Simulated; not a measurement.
Input file:

```
crystal:
  lattice:
    - [3.240787974, -5.104061919, 0.0]
    - [3.240787974, 5.104061919, 0.0]
    - [0.0, 0.0, 3.7818604505]
  atoms:
    - { symbol: W, position: [0.0, 0.0, 0.0033052515] }
    - { symbol: W, position: [0.6856095187, 0.3143904813, 0.0033052515] }
    - { symbol: W, position: [0.3143904813, 0.6856095187, 0.0033052515] }
    - { symbol: O, position: [0.5, 0.5, 0.0] }
    - { symbol: O, position: [0.0, 0.0, 0.5] }
    - { symbol: O, position: [0.6911768596, 0.3088231404, 0.5] }
    - { symbol: O, position: [0.3088231404, 0.6911768596, 0.5] }
    - { symbol: O, position: [0.0420857023, 0.3361276731, 0.0] }
    - { symbol: O, position: [0.9579142977, 0.6638723269, 0.0] }
    - { symbol: O, position: [0.3361276731, 0.0420857023, 0.0] }
    - { symbol: O, position: [0.6638723269, 0.9579142977, 0.0] }
basis:
  ecutwfc: 420
kpoints:
  mp_grid: { grid: [8, 8, 10] }
hamiltonian:
  xc: pbesol
scf:
  occupations: { method: gaussian, width: 0.15 }
output:
  forces: true
  stress: true
  eigenvalues: true
  write_density: true
  write_potential: true
  elf: true
  volumetric_format: npy
```

Launched as:

```sh
dft run input.yaml --threads 4 --pin off --max-ram 9216MiB --backend cpu --events-out ev --progress --plain --runs-dir out
```

Below, planes, directions and counts refer to the conventional cell (a = 6.48 Å, b = 10.21 Å, c = 3.78 Å, α = 90.00°, β = 90.00°, γ = 90.00°).

Space group Cmm2; changed on purpose from its base cell (all W atoms moved +0.013 Å, as atom 1 along Cartesian [0 0 1]).

All numbers below come from an electronic-structure code, DFT PBEsol, scalar-relativistic, plane waves, PAW.

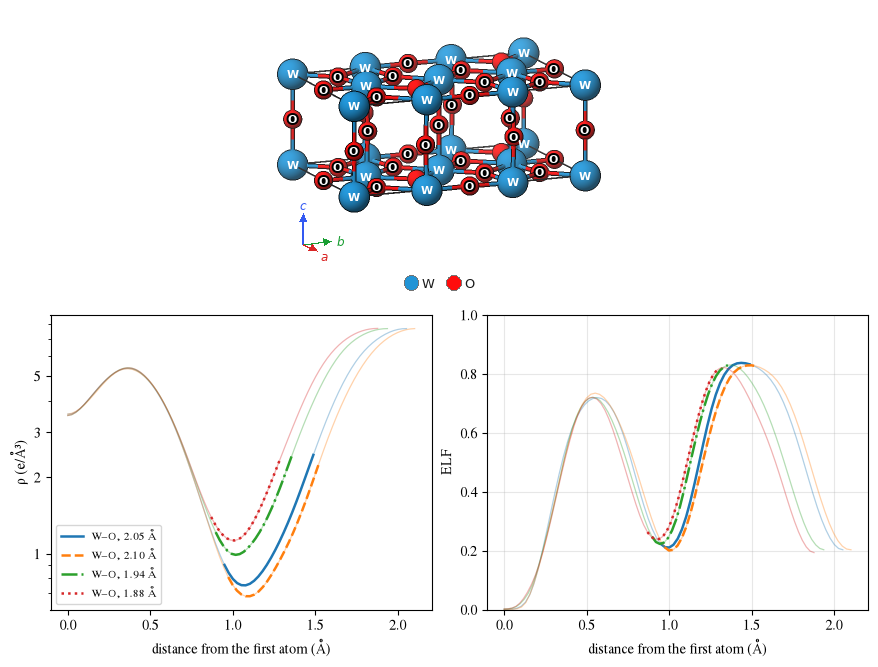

W3O8. Valence pseudo-density and ELF along straight lines between neighbouring atoms. Thin, pale parts lie inside the atomic spheres. The structure is drawn too.

Core electrons are frozen (PAW), and the valence fields are smoothed inside the atomic spheres.

> Compare the contacts.

W–O (2.05 Å): ρ at the midpoint is about 0.77 e/Å³; the ELF peaks at about 0.85 in the valence shell of O, 0.6 Å from its nucleus, and drops to about 0.20 between the two atoms.
W–O (2.10 Å): ρ at the midpoint is about 0.69 e/Å³; the ELF peaks at about 0.85 in the valence shell of O, 0.6 Å from its nucleus, and is about 0.20 at the midpoint.
W–O (1.94 Å): ρ is about 1 e/Å³ halfway; the ELF peaks at about 0.85 in the valence shell of O, 0.6 Å from its nucleus, and drops to about 0.20 between the two atoms.
W–O (1.88 Å): ρ is about 1.2 e/Å³ halfway; the ELF peaks at about 0.80 in the valence shell of O, 0.5 Å from its nucleus, and drops to about 0.25 between the two atoms.

Run time: the PBEsol single point behind this (11 atoms in its input) took 33 s of wall time on 4 threads of Arm Neoverse V2, with a peak memory of 0.85 GiB. The host was shared, so the time is rough. The program was a development build.
